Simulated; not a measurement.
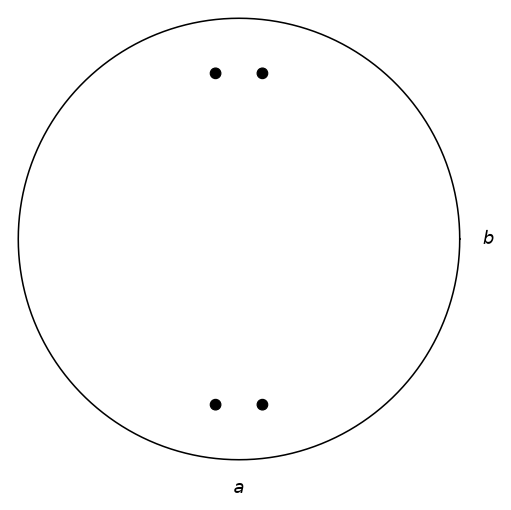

Stereographic projection: filled dots lie in the upper hemisphere, open rings in the lower. The c axis points at the viewer. The poles are all faces of one general form. Computed from the symmetry operations of a computed or model structure of composition SnO.

**Name the crystal class.**

mm2 (C2v), order 4, orthorhombic system: one twofold axis, two mirror planes.

**Can such a crystal be piezoelectric, pyroelectric or chiral?**

It is not centrosymmetric; polar, so pyroelectricity and piezoelectricity are allowed; it is not chiral.

Cost: the PBE+D3(BJ) relaxation behind this (4 atoms in its input) took 59 s of wall time on one thread (processor not recorded). The program was a development build.
